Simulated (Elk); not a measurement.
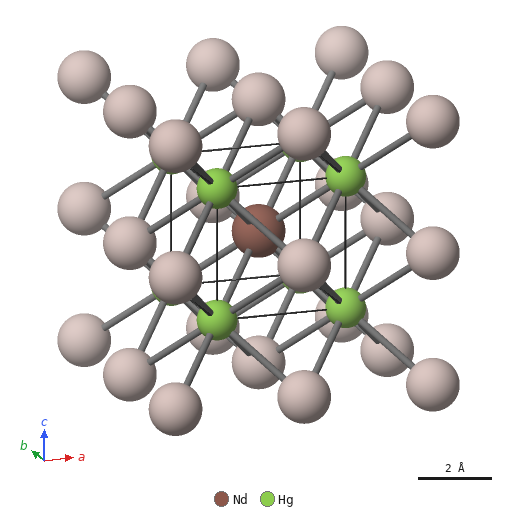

An orthographic ball-and-stick view of the structure, slightly off an axis. Atoms at the boundary of the conventional unit cell (the box) are drawn once for each face, edge or corner they touch. Periodic images bonded to atoms of the box are shown as well, in fainter colours.

Cell dimensions are a = 3.779 Å, b = 3.779 Å, c = 3.779 Å, α = 90.00°, β = 90.00°, γ = 90.00°.

Bonding distances used: Hg–Nd up to 3.67 Å (cut-off distances).

The composition is NdHg.

> Space group?

Pm-3m (No. 221), with Nd on 1b and Hg on 1a.

> Give the prototype.

Caesium chloride (CsCl, B2) type.

> What is Nd bonded to?

Each Nd has eight Hg in a cubic arrangement at about 3.3 Å.

> Give the coordination environment of Hg.

Eight Nd in a cubic arrangement at about 3.3 Å.

> Describe the connectivity.

The bonds build a three-dimensional framework.

Starting structure: a structure as deposited in the Crystallography Open Database. Earlier steps of the study may have refined or changed the cell and positions. A calculation with Elk used it as input.

Timing: the Elk run behind this (2 atoms in its input) took 2.7 min of wall time on one thread (processor not recorded).
